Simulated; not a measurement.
Given this structure:

```yaml
crystal:
  lattice:
    - [5.88884, 0.00000, 0.00000]
    - [0.00000, 5.88884, 0.00000]
    - [0.00000, 0.00000, 4.81631]
  atoms:
    - { symbol: Ta, position: [0.33846, 0.16154, 0.50000] }
    - { symbol: Ta, position: [0.83846, 0.33846, 0.50000] }
    - { symbol: Ta, position: [0.16154, 0.33846, 0.00000] }
    - { symbol: Ta, position: [0.66154, 0.16154, 0.00000] }
    - { symbol: Si, position: [0.00000, 0.00000, 0.25000] }
    - { symbol: Si, position: [0.00000, 0.00000, 0.75000] }
    - { symbol: Ta, position: [0.83846, 0.66154, 0.00000] }
    - { symbol: Ta, position: [0.33846, 0.83846, 0.00000] }
    - { symbol: Ta, position: [0.66154, 0.83846, 0.50000] }
    - { symbol: Ta, position: [0.16154, 0.66154, 0.50000] }
    - { symbol: Si, position: [0.50000, 0.50000, 0.75000] }
    - { symbol: Si, position: [0.50000, 0.50000, 0.25000] }
```

> What does this file describe?

Chemical formula Ta₂Si. The lattice is body-centred tetragonal and the space group I4/mcm (No. 140). The cell has 12 atoms, namely 8 Ta, 4 Si. Ta is coordinated by four Si and three Ta (2.52 Å to Si, 2.69 to 2.82 Å to Ta). Around each Si lie eight Ta and two Si (2.52 Å to Ta, 2.41 Å to Si). Some metal-metal contacts may not be counted. The bonds build a three-dimensional framework.

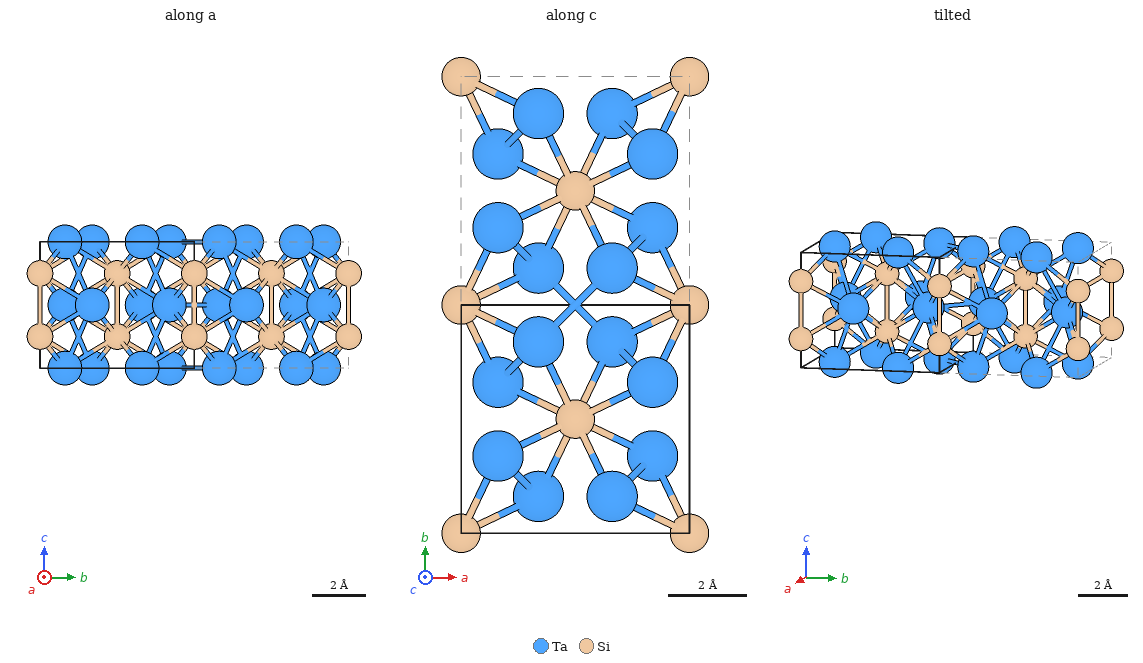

A ball-and-stick rendering, viewed along the a axis, along the c axis and slightly off an axis. The solid frame is a single conventional unit cell within a 1×2×1 block. Colours: tantalum blue, silicon light orange.

The structure was taken from a structure listed in the Materials Project. It was relaxed at fixed volume with the program, DFT PBEsol, scalar-relativistic, plane waves, PAW.

At this level of theory the cell isn't at rest (compressed, at 37 GPa), so its distances can differ from those at equilibrium, the more so the softer the solid.

The PBEsol fixed-volume relaxation behind this (6 atoms in its input) took 72 s on one thread of Arm Neoverse V1, with a peak memory of 0.51 GiB. Launch command: `dft run input.yaml --threads 1 --pin off --max-ram 2560MiB --backend cpu --events-out ev --progress --plain --runs-dir out`. The host was shared, and the program was a development build.
